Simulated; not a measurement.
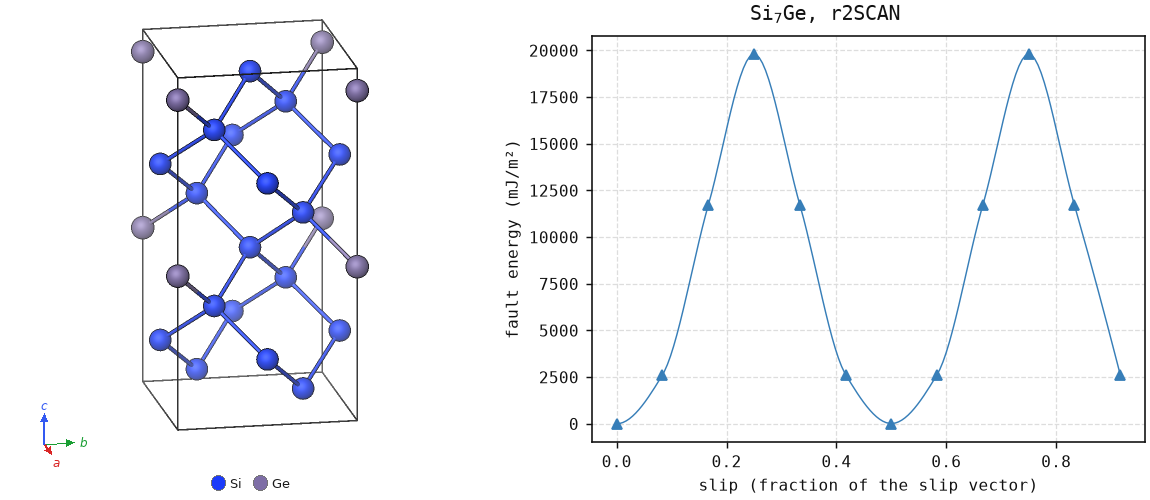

The figure shows the fault energy against slip for Si₇Ge, space group P-43m (No. 215). The cell is drawn beside the plot.

Starting cell:
```yaml
crystal:
  lattice:
    - [0.00000, -5.46797, 0.00000]
    - [0.00000, 0.00000, -5.46797]
    - [10.93594, 0.00000, 0.00000]
  atoms:
    - { symbol: Si, position: [0.74757, 0.74757, 0.06312] }
    - { symbol: Si, position: [0.74757, 0.74757, 0.56312] }
    - { symbol: Si, position: [0.50000, 0.50000, 0.93690] }
    - { symbol: Si, position: [0.50000, 0.50000, 0.43690] }
    - { symbol: Si, position: [0.50000, 0.00000, 0.18690] }
    - { symbol: Si, position: [0.50000, 0.00000, 0.68690] }
    - { symbol: Si, position: [0.00000, 0.50000, 0.18690] }
    - { symbol: Si, position: [0.00000, 0.50000, 0.68690] }
    - { symbol: Si, position: [0.74757, 0.25243, 0.31068] }
    - { symbol: Si, position: [0.74757, 0.25243, 0.81068] }
    - { symbol: Si, position: [0.25243, 0.74757, 0.31068] }
    - { symbol: Si, position: [0.25243, 0.74757, 0.81068] }
    - { symbol: Si, position: [0.25243, 0.25243, 0.06312] }
    - { symbol: Si, position: [0.25243, 0.25243, 0.56312] }
    - { symbol: Ge, position: [0.00000, 0.00000, 0.93690] }
    - { symbol: Ge, position: [0.00000, 0.00000, 0.43690] }
```

How it was computed, with an electronic-structure code: rigid slide of a crystal across a plane by tilting cell vector c, one fault a cell, unrelaxed, by plane-wave density functional theory with PAW datasets, free energies less that of the undisturbed cell; scalar-relativistic. Level: r2SCAN, no spin polarisation.

wave cutoff 500 eV; k mesh 6×6×3; occupations Gaussian; smearing width 0.05 eV; k shift (0, 0, 0) (mesh steps); start relaxed; height of the cut 0 (fraction of cell vector c); slip vector (1, 1) (multiples of cell vectors a and b).

The points at slip 0.5833, 0.6667, 0.75, 0.8333 and 0.9167 follow from computed ones by symmetry.

From this curve and the settings, what does the calculation give for the shear traction and gap on the k mesh at the same points?

The shear traction goes from 0 GPa at slip 0.0000 to −88 GPa at 0.9167, not monotonically, with a low of −186 GPa at 0.3333 and a high of 186 GPa at 0.6667. The gap on the k mesh stays open and runs from 0.589 eV at slip 0.0000 to 0.192 eV at 0.9167, with its largest value, 0.696 eV, at 0.5000, with its least value, 0.175 eV, at 0.4167.

```tsv
slip (fraction of the slip vector)	shear traction (GPa)	gap on the k mesh (eV)
0.0000	0	0.589
0.0833	88	0.192
0.1667	186	0.475
0.2500	0	0.569
0.3333	-186	0.514
0.4167	-89	0.175
0.5000	0	0.696
0.5833	89	0.175
0.6667	186	0.514
0.7500	0	0.569
0.8333	-186	0.475
0.9167	-88	0.192
```

Limits of the calculation: atoms far too close at some points of the scan; odd k mesh can miss points on the zone edge.

Timing: 7 of the runs behind this (r2SCAN single point; inputs of 16 atoms) needed 19 to 31 s of wall time each (median 30 s), on 2 threads of Intel Xeon 6975P-C (Granite Rapids). Launch command: `dft run input.yaml --threads 2 --pin off --max-ram 5120MiB --backend cpu --events-out ev --progress --plain --runs-dir out`. The hosts were shared with other jobs. The program was a development build.
